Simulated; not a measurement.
System: CaPd, space group Pm-3m (No. 221).

The given structure:
```xyz
2
Lattice="3.5036 0.0000 0.0000 0.0000 3.5036 0.0000 0.0000 0.0000 3.5036" Properties=species:S:1:pos:R:3 pbc="T T T"
Ca    0.0000    0.0000    0.0000
Pd    1.7518    1.7518    1.7518
```

Calculation: volume, enthalpy and cell of a crystal along a series of hydrostatic pressures at zero temperature, keeping its symmetry; changes are against the given cell; the k mesh follows the cell and the gap; plane waves with PAW datasets, Γ-centred k mesh. Level: r2SCAN, no spin polarisation.

wave cutoff 500 eV; occupations Gaussian; k mesh at zero pressure 12×12×12; smearing width at zero pressure 0.1 eV.

The change of b equals the change of a; the change of c equals the change of a.

Predict the volume change and change of a against applied pressure. The applied pressure takes the values −2, 0, 2, 5, 10, 20, 40 GPa.

The volume change falls from 3.61 % at applied pressure −2 GPa to −27.65 % at 40 GPa. The change of a falls from 1.19 % at applied pressure −2 GPa to −10.23 % at 40 GPa. The solid is metallic at every point.

| applied pressure (GPa) | volume change (%) | change of a (%) |
| --- | --- | --- |
| −2 | 3.61 | 1.19 |
| 0 | 0.00 | 0.00 |
| 2 | −2.93 | −0.99 |
| 5 | −6.69 | −2.28 |
| 10 | −11.62 | −4.03 |
| 20 | −18.66 | −6.65 |
| 40 | −27.65 | −10.23 |

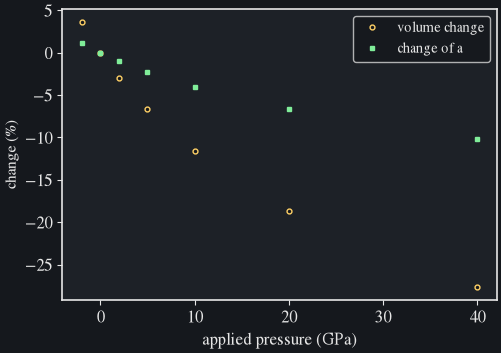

Cost: 7 timed runs behind this (inputs of 2 atoms) took 26 to 47 s of wall time each (median 37 s), on one thread (processor not recorded). Of these: r2SCAN cell relaxation, 30 s. The program was a development build.
